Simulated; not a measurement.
## Single-point calculation, with input and output: YbZr7O16 (charge −2) (part 1 of 2)

YbZr7O16 (defect cell, 24 atoms in the cell, total charge −2), computed with DFT, PBE, plane waves, PAW, Ueff = 6 eV on Yb f, spin-polarised.

The structure derives from a Materials Project entry. Figures and captions count atoms from 1; the log counts them from 0 in places.

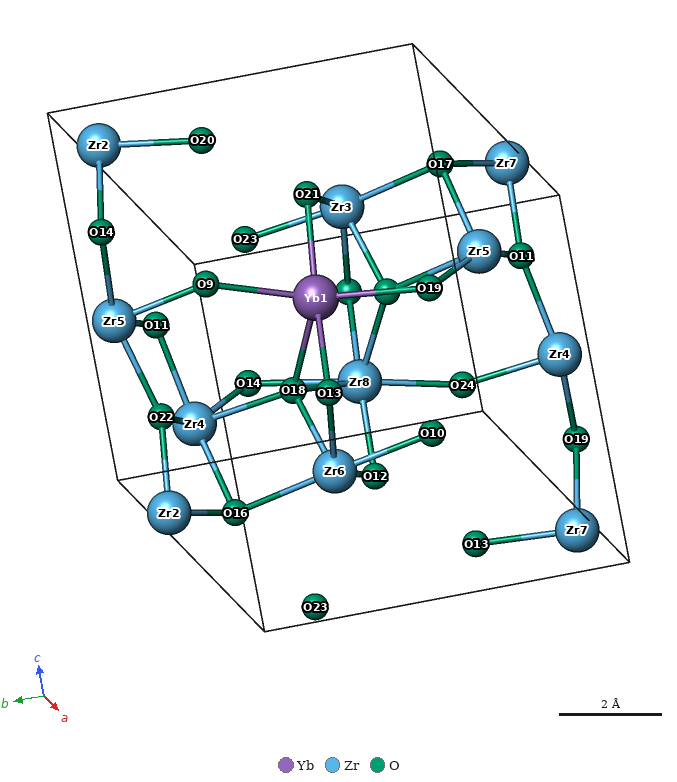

Figure 1. The structure (ball-and-stick view of the cell of the calculation, seen at an oblique angle; atoms are numbered from 1 in the order of the input). An atom can appear more than once, as a periodic image.

### The input
```yaml
crystal:
  lattice:
    - [-4.2974406737, 0.0, -5.2917550988]
    - [5.1895663875, 5.242080104, -0.0119864078]
    - [5.1895663875, -5.242080104, -0.0119864078]
  atoms:
    - { symbol: Yb, position: [0.2091698284, 0.4488848313, 0.4795583407], spin: 1.0 }
    - { symbol: Zr, position: [0.2109342772, 0.9460644186, 0.9887483158] }
    - { symbol: Zr, position: [0.7074199013, 0.4889612573, 0.9401540381] }
    - { symbol: Zr, position: [0.7099652723, 0.9893870623, 0.4445127251] }
    - { symbol: Zr, position: [0.2872998342, 0.0180184361, 0.5565386249] }
    - { symbol: Zr, position: [0.2978494918, 0.513916941, 0.0561994621] }
    - { symbol: Zr, position: [0.7908079459, 0.0568581125, 0.0119115699] }
    - { symbol: Zr, position: [0.795294677, 0.5578338968, 0.513406568] }
    - { symbol: O, position: [0.1513574612, 0.7146042388, 0.5431647301] }
    - { symbol: O, position: [0.1649127746, 0.1963335063, 0.044457465] }
    - { symbol: O, position: [0.6537841806, 0.0242804966, 0.6968038667] }
    - { symbol: O, position: [0.6666420905, 0.5257669809, 0.1970065209] }
    - { symbol: O, position: [0.9682353901, 0.3875488301, 0.1107495175] }
    - { symbol: O, position: [0.9834510791, 0.9126143869, 0.652648499] }
    - { symbol: O, position: [0.5385097381, 0.3608553186, 0.6148435565] }
    - { symbol: O, position: [0.5179245251, 0.8668778841, 0.1007509262] }
    - { symbol: O, position: [0.4783256429, 0.1366384, 0.8960641] }
    - { symbol: O, position: [0.5034620103, 0.6477522529, 0.385872282] }
    - { symbol: O, position: [0.0023227036, 0.0793795662, 0.3513194396] }
    - { symbol: O, position: [0.029371183, 0.6153405967, 0.8650562518] }
    - { symbol: O, position: [0.3491540199, 0.464141465, 0.8211208616] }
    - { symbol: O, position: [0.3329242297, 0.9565117357, 0.3025551363] }
    - { symbol: O, position: [0.8407368254, 0.8040375792, 0.9653619528] }
    - { symbol: O, position: [0.8155412221, 0.2945253934, 0.4631685283] }
  host:
    lattice:
      - [5.1895663875, 0.0, -0.0119864078]
      - [0.0, 5.242080104, 0.0]
      - [-0.8921257138, 0.0, 5.3037415067]
    atoms:
      - { symbol: Zr, position: [0.7242321903, 0.9562064286, 0.7899661605] }
      - { symbol: Zr, position: [0.7242321903, 0.5437935714, 0.2899661605] }
      - { symbol: Zr, position: [0.2757678097, 0.4562064286, 0.7100338395] }
      - { symbol: Zr, position: [0.2757678097, 0.0437935714, 0.2100338395] }
      - { symbol: O, position: [0.0649840482, 0.1736495589, 0.850001816] }
      - { symbol: O, position: [0.0649840482, 0.3263504411, 0.350001816] }
      - { symbol: O, position: [0.5490158773, 0.256754015, 0.0244693241] }
      - { symbol: O, position: [0.4509841227, 0.756754015, 0.4755306759] }
      - { symbol: O, position: [0.5490158773, 0.243245985, 0.5244693241] }
      - { symbol: O, position: [0.4509841227, 0.743245985, 0.9755306759] }
      - { symbol: O, position: [0.9350159518, 0.6736495589, 0.649998184] }
      - { symbol: O, position: [0.9350159518, 0.8263504411, 0.149998184] }
total_charge: -2
basis:
  ecutwfc: 420
  xc_grid: 2
kpoints:
  mp_grid: { grid: [2, 2, 2], shift: [0.5, 0.5, 0.5] }
hamiltonian:
  xc: pbe
  hubbard: { sites: [{ species: Yb, l: f, u_eff: 6.0 }] }
scf:
  occupations: { method: gaussian, width: 0.02 }
  lower_state_search: "off"
output:
  forces: true
  eigenvalues: true
magnetization:
  spin_polarized: true
```

Launch command:
```bash
dft run input.yaml --threads 8 --pin off --max-ram 16384MiB --backend cpu --events-out ev --progress --plain --runs-dir out
```

### Log
```
Yb: projections on atomic orbitals take those of the free atom [Kr 4d10] 4f14 5s2 5p6 5d0 6s2, of charge +0.00 (hamiltonian.pseudopotentials.projection_atoms); the dataset's partial waves leave at most 1.5e-4 of an orbital's norm unspanned inside its sphere
Zr: projections on atomic orbitals take those of the free atom [Ar 3d10] 4s2 4p6 4d2 5s2, of charge +0.00 (hamiltonian.pseudopotentials.projection_atoms); the dataset's partial waves leave at most 4.4e-6 of an orbital's norm unspanned inside its sphere
O: projections on atomic orbitals take those of the free atom [He] 2s2 2p4, of charge +0.00 (hamiltonian.pseudopotentials.projection_atoms); the dataset's partial waves leave at most 1.9e-8 of an orbital's norm unspanned inside its sphere
Engine: dft, aarch64-unknown-linux-gnu
Pseudopotentials: kind: paw
Pseudopotential: Yb, paw, valence charge 24, recommended cutoff 420 eV (normal), Yb.paw
Pseudopotential: Zr, paw, valence charge 12, recommended cutoff 420 eV (normal), Zr.paw
Pseudopotential: O, paw, valence charge 6, recommended cutoff 420 eV (normal), O.paw
Functional definition: PBE
  parameter kappa = 0.804
  parameter beta = 0.06672455060314922
  exchange = pbe_x(kappa = kappa, mu = beta*pi^2/3)
  correlation = pbe_c(beta = beta)
Crystal: 24 atoms, lattice volume = 288.455 Å³
Basis set: ecut = 420 eV, 5661 PW (Γ), exchange–correlation on 96×100×100 points (8 copies of the dense FFT grid, shifted against one another)
Bands: 128, of which v1, the nominal top of the filled ones, is band 103 counted from 1 (102 counted from 0)
Symmetry: 1 space group operations
Space group: P1 (ITA 1), of the structure as read, at distance tolerance 6.6e-5 Å
Magnetic group: BNS 1.1 (UNI 1), of the structure as read, at distance tolerance 6.6e-5 Å
k-points: 4 of 8 (time reversal used)
Non-local potential: Yb, projectors of the file, l = 0: 3, l = 1: 2, l = 2: 2, l = 3: 3
Non-local potential: Zr, projectors of the file, l = 0: 3, l = 1: 2, l = 2: 2, l = 3: 2
Non-local potential: O, projectors of the file, l = 0: 2, l = 1: 2, l = 2: 1
PAW form: soft (Blöchl's): semilocal exchange-correlation on the pseudo side does not see the compensation charge
PAW one-centre angular grid: Yb, 590 points (default); XC on 64 Gauss nodes
PAW one-centre angular grid: Zr, 590 points (default); XC on 64 Gauss nodes
PAW one-centre angular grid: O, 110 points (default); XC on 64 Gauss nodes
Initial density: superposition of atomic densities (chi_scale 0.1, normalization cell, long waves kept (reshape's long-wave potential 0.19 eV rms))
Starting moments: Σ|m| = 1 μB on 1 of 24 sites
Initial wavefunctions: pseudopotential atomic-orbital guess
Functional: x = pbe(κ = 0.804, μ = 0.2195149727645171), c = pbe(β = 0.06672455060314922)
SCF iter   1: F=—  HF=-52253.165534 eV  |F-HF|=—  |Δ(HF+E_count)|=         —  Δρ=4.29e-1 (↑4.29e-1 ↓3.90e-1)  dr2=2.45e3  dr2_m=1.09e0  M=0.000 μB ∫|m|=0.052 μB  β_m=0.30  ethr=3.10e-3  ⟨swp⟩=5.8  Hψ=3663  notcnv=0  defer=47
preconditioner: auto → Resta (q_TF=auto, 2.579 Å⁻¹)  ε∞=6.2  [insulator: Δε(μ)=0.088 eV  Ē_g=11.714 eV  σ=0.020 eV  W_gap=1.00  n_scr=80 (ndim 8)  ℏωp=26.6 eV  f_vac=0.000  D(μ)=0.19/eV (n_scr^D=0)  ε∞_Penn≈6.2]
spin=Collinear: Resta preconditioning applied to the charge; magnetization (m = ρ↑ − ρ↓) channel mixes plain (no charge-response kernel on spin).
SCF iter   2: F=—  HF=-52487.271281 eV  |F-HF|=—  |Δ(HF+E_count)|=    2.34e2  Δρ=2.25e-1 (↑1.99e-1 ↓2.25e-1)  dr2=8.88e2  dr2_m=5.10e-1  M=0.244 μB ∫|m|=0.251 μB  β_m=0.30  ethr=3.10e-3  ⟨swp⟩=7.4  Hψ=7697  notcnv=0  defer=162
preconditioner: auto → Kerker (q_TF=auto, 2.579 Å⁻¹)  [metal: Δε(μ)=0.012 eV  Ē_g=15.918 eV  σ=0.020 eV  W_gap=0.31  n_scr=80 (ndim 8)  ℏωp=28.5 eV  f_vac=0.000  D(μ)=42.68/eV (n_scr^D=672)]
spin=Collinear: Kerker preconditioning applied to the charge; magnetization (m = ρ↑ − ρ↓) channel mixes plain (no charge-response kernel on spin).
SCF iter   3: F=—  HF=-52259.723028 eV  |F-HF|=—  |Δ(HF+E_count)|=    2.28e2  Δρ=1.18e-1 (↑1.01e-1 ↓1.18e-1)  dr2=9.68e1  dr2_m=2.41e-1  M=0.000 μB ∫|m|=0.045 μB  β_m=0.30  ethr=3.10e-3  ⟨swp⟩=14.5  Hψ=5916  notcnv=0  defer=150
SCF iter   4: F=—  HF=-52219.359295 eV  |F-HF|=—  |Δ(HF+E_count)|=    4.04e1  Δρ=9.63e-2 (↑8.46e-2 ↓9.63e-2)  dr2=6.60e1  dr2_m=1.09e-1  M=0.000 μB ∫|m|=0.027 μB  β_m=0.30  ethr=3.10e-3  ⟨swp⟩=8.4  Hψ=3144  notcnv=0  defer=154
SCF iter   5: F=—  HF=-52633.776539 eV  |F-HF|=—  |Δ(HF+E_count)|=    4.14e2  Δρ=4.48e-1 (↑4.48e-1 ↓4.39e-1)  dr2=2.53e3  dr2_m=5.21e-2  M=0.031 μB ∫|m|=0.071 μB  β_m=0.30  ethr=3.10e-3  ⟨swp⟩=18.5  Hψ=7475  notcnv=0  defer=182
SCF iter   6: F=—  HF=-52184.596763 eV  |F-HF|=—  |Δ(HF+E_count)|=    4.49e2  Δρ=2.81e-2 (↑2.33e-2 ↓2.81e-2)  dr2=1.49e1  dr2_m=2.11e-2  M=0.000 μB ∫|m|=0.030 μB  β_m=0.30  ethr=3.10e-3  ⟨swp⟩=14.0  Hψ=5615  notcnv=0  defer=151
SCF iter   7: F=—  HF=-52182.398950 eV  |F-HF|=—  |Δ(HF+E_count)|=    2.20e0  Δρ=5.17e-2 (↑4.73e-2 ↓5.17e-2)  dr2=3.22e1  dr2_m=1.34e-2  M=0.000 μB ∫|m|=0.011 μB  β_m=0.30  ethr=3.10e-3  ⟨swp⟩=4.6  Hψ=2587  notcnv=0  defer=153
SCF iter   8: F=—  HF=-52180.428851 eV  |F-HF|=—  |Δ(HF+E_count)|=    1.97e0  Δρ=3.17e-2 (↑2.87e-2 ↓3.17e-2)  dr2=1.69e1  dr2_m=6.58e-3  M=0.000 μB ∫|m|=0.008 μB  β_m=0.30  ethr=3.10e-3  ⟨swp⟩=7.1  Hψ=2218  notcnv=0  defer=161
Mixer restart at iter 8: flushing history
spin-set hold released at iteration 8 (site moments contracting): the magnetisation degrees of freedom join the quasi-Newton model from the next iteration; the mixer history was flushed
SCF iter   9: F=—  HF=-52179.112699 eV  |F-HF|=—  |Δ(HF+E_count)|=    1.32e0  Δρ=2.10e-2 (↑1.89e-2 ↓2.10e-2)  dr2=9.32e0  dr2_m=3.27e-3  M=0.000 μB ∫|m|=0.005 μB  β_m=0.63  ethr=3.10e-3  ⟨swp⟩=5.8  Hψ=2180  notcnv=0  defer=164
SCF iter  10: F=—  HF=-52177.936610 eV  |F-HF|=—  |Δ(HF+E_count)|=    1.18e0  Δρ=1.32e-2 (↑1.31e-2 ↓1.32e-2)  dr2=3.66e0  dr2_m=1.41e-5  M=0.000 μB ∫|m|=0.005 μB  β_m=0.49  ethr=3.10e-3  ⟨swp⟩=6.9  Hψ=2009  notcnv=0  defer=160
SCF iter  11: F=—  HF=-52175.903108 eV  |F-HF|=—  |Δ(HF+E_count)|=    2.03e0  Δρ=5.22e-3 (↑5.14e-3 ↓5.22e-3)  dr2=6.94e-1  dr2_m=3.81e-5  M=0.000 μB ∫|m|=0.003 μB  β_m=0.74  ethr=1.78e-3  ⟨swp⟩=5.2  Hψ=2080  notcnv=0  defer=150
SCF iter  12: F=—  HF=-52176.028410 eV  |F-HF|=—  |Δ(HF+E_count)|=   1.25e-1  Δρ=3.94e-3 (↑3.94e-3 ↓3.93e-3)  dr2=2.44e-1  dr2_m=1.27e-5  M=0.000 μB ∫|m|=0.003 μB  β_m=0.68  ethr=3.37e-4  ⟨swp⟩=6.8  Hψ=2202  notcnv=0  defer=161
SCF iter  13: F=—  HF=-52175.965951 eV  |F-HF|=—  |Δ(HF+E_count)|=   6.25e-2  Δρ=1.42e-3 (↑1.42e-3 ↓1.39e-3)  dr2=3.62e-2  dr2_m=6.65e-6  M=0.000 μB ∫|m|=0.003 μB  β_m=0.74  ethr=1.18e-4  ⟨swp⟩=6.1  Hψ=2123  notcnv=0  defer=157
preconditioner: auto → Resta (q_TF=auto, 2.579 Å⁻¹)  ε∞=4.6  [insulator: Δε(μ)=1.280 eV  Ē_g=15.985 eV  σ=0.020 eV  W_gap=1.00  n_scr=80 (ndim 8)  ℏωp=30.1 eV  f_vac=0.027  D(μ)=0.00/eV (n_scr^D=0)  ε∞_Penn≈4.6]
spin=Collinear: Resta preconditioning applied to the charge; magnetization (m = ρ↑ − ρ↓) channel mixes plain (no charge-response kernel on spin).
SCF iter  14: F=—  HF=-52175.972744 eV  |F-HF|=—  |Δ(HF+E_count)|=   6.79e-3  Δρ=1.17e-3 (↑1.13e-3 ↓1.17e-3)  dr2=2.36e-2  dr2_m=1.06e-6  M=0.000 μB ∫|m|=0.001 μB  β_m=0.87  ethr=1.76e-5  ⟨swp⟩=7.4  Hψ=2093  notcnv=0  defer=163
SCF iter  15: F=—  HF=-52175.972176 eV  |F-HF|=—  |Δ(HF+E_count)|=   5.67e-4  Δρ=8.34e-4 (↑8.34e-4 ↓8.17e-4)  dr2=7.70e-3  dr2_m=3.46e-7  M=0.000 μB ∫|m|=0.001 μB  β_m=0.77  ethr=1.14e-5  ⟨swp⟩=4.1  Hψ=2115  notcnv=0  defer=148
SCF iter  16: F=—  HF=-52175.970969 eV  |F-HF|=—  |Δ(HF+E_count)|=   1.21e-3  Δρ=5.10e-4 (↑5.10e-4 ↓5.01e-4)  dr2=2.77e-3  dr2_m=1.32e-7  M=0.000 μB ∫|m|=0.001 μB  β_m=0.68  ethr=3.74e-6  ⟨swp⟩=2.9  Hψ=1672  notcnv=0  defer=148
SCF iter  17: F=—  HF=-52175.970317 eV  |F-HF|=—  |Δ(HF+E_count)|=   6.52e-4  Δρ=9.48e-5 (↑9.48e-5 ↓9.14e-5)  dr2=1.08e-4  dr2_m=3.64e-8  M=0.000 μB ∫|m|=0.000 μB  β_m=0.82  ethr=1.35e-6  ⟨swp⟩=5.1  Hψ=1835  notcnv=0  defer=152
SCF iter  18: F=—  HF=-52175.970332 eV  |F-HF|=—  |Δ(HF+E_count)|=   1.53e-5  Δρ=7.91e-5 (↑7.87e-5 ↓7.91e-5)  dr2=6.88e-5  dr2_m=2.83e-9  M=0.000 μB ∫|m|=0.000 μB  β_m=0.82  ethr=5.26e-8  ⟨swp⟩=2.6  Hψ=1708  notcnv=0  defer=147
SCF iter  19: F=—  HF=-52175.970284 eV  |F-HF|=—  |Δ(HF+E_count)|=   4.85e-5  Δρ=1.67e-5 (↑1.61e-5 ↓1.67e-5)  dr2=2.85e-6  dr2_m=1.67e-9  M=0.000 μB ∫|m|=0.000 μB  β_m=0.66  ethr=3.34e-8  ⟨swp⟩=2.5  Hψ=1718  notcnv=0  defer=147
SCF iter  20: F=—  HF=-52175.970283 eV  |F-HF|=—  |Δ(HF+E_count)|=   4.69e-7  Δρ=5.23e-6 (↑5.23e-6 ↓4.90e-6)  dr2=2.52e-7  dr2_m=1.24e-9  M=0.000 μB ∫|m|=0.000 μB  β_m=0.67  ethr=1.38e-9  ⟨swp⟩=3.6  Hψ=1764  notcnv=0  defer=147
SCF iter  21: F=-52175.970284 eV  HF=-52175.970284 eV  |F-HF|=8.28e-9  |Δ(HF+E_count)|=   8.31e-8  Δρ=1.67e-6 (↑1.66e-6 ↓1.67e-6)  dr2=3.66e-8  dr2_m=1.32e-10  M=0.000 μB ∫|m|=0.000 μB  ethr=4.85e-11  ⟨swp⟩=18.4  Hψ=8346  notcnv=0
WARN: the starting moments were not kept: the SCF closed with an absolute magnetisation of 1.2e-5 μB, where they sum to 1 μB in size (1 site). That is at most 0.1 of that sum. Measured as dr2_m measures the in/out step, that magnetisation stands 1.0e-11 eV from none, at or under the dr2_threshold of 1.0e-7 eV: it is no larger than a step whose dr2_m would equal this threshold. The system may hold no moment; this SCF shows only that its start led to no more than that. To try another start: raise the starting moments (crystal.atoms[].spin, magnetization.per_species, magnetization.initial_magnetization, or on a non-collinear deck that types none of these the spinor_matrix: blocks that start its atoms; where the total moment is fixed, keep their sum and leave initial_magnetization as it is; typed ones take the place of any that the run laid by itself, positive ones on a crystal's lanthanoids without a Hubbard term where scf.initial_density.shell_occupations: [] is typed) or, if the notice of its spin-set hold's release reads "site moments contracting" or "site moments show no strong build", lengthen the hold (scf.mixing.spin_hold: { on: { confirm: 4 } }). Each may lead to a state that holds a moment. A second SCF, from the converged charge density, with the starting moments and any scf.initial_density.shell_occupations laid on it anew, would have followed, and was not run: the deck does not ask for one (magnetization.retry_lost_moments is false, the default). To let it run, set magnetization.retry_lost_moments: true and run the deck again, where that key's refused combinations let it; where memory then withholds it, that run's warning says so.
SCF 1 converged in 21 iterations: F = -52175.970284 eV  dr2 = 3.66e-8
  greatest PAW one-centre occupation: 0.996 electrons in one spin orbital (limit 2), on the Yb atom at site 0 (counted from 0), in its partial waves of l = 0
```

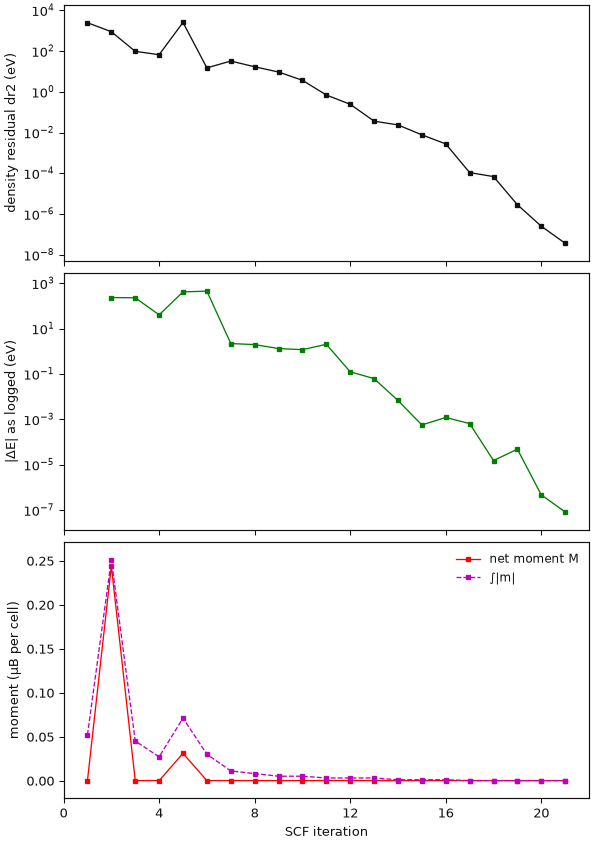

Figure 2. Convergence of the self-consistent field: density residual dr2, size of the energy change and magnetic moment against the SCF iteration. The residual falls unevenly and jumps up by a factor of two or more 2 times on the way down. The net moment starts and ends at 0.0 μB per cell, and ∫|m| falls to zero.

Run time: the run behind this (24 atoms in its input) took 29 s of wall time on 8 threads of Arm Neoverse V1, with a peak memory of 1.6 GiB. The machine was shared with other jobs. The program was a development build.
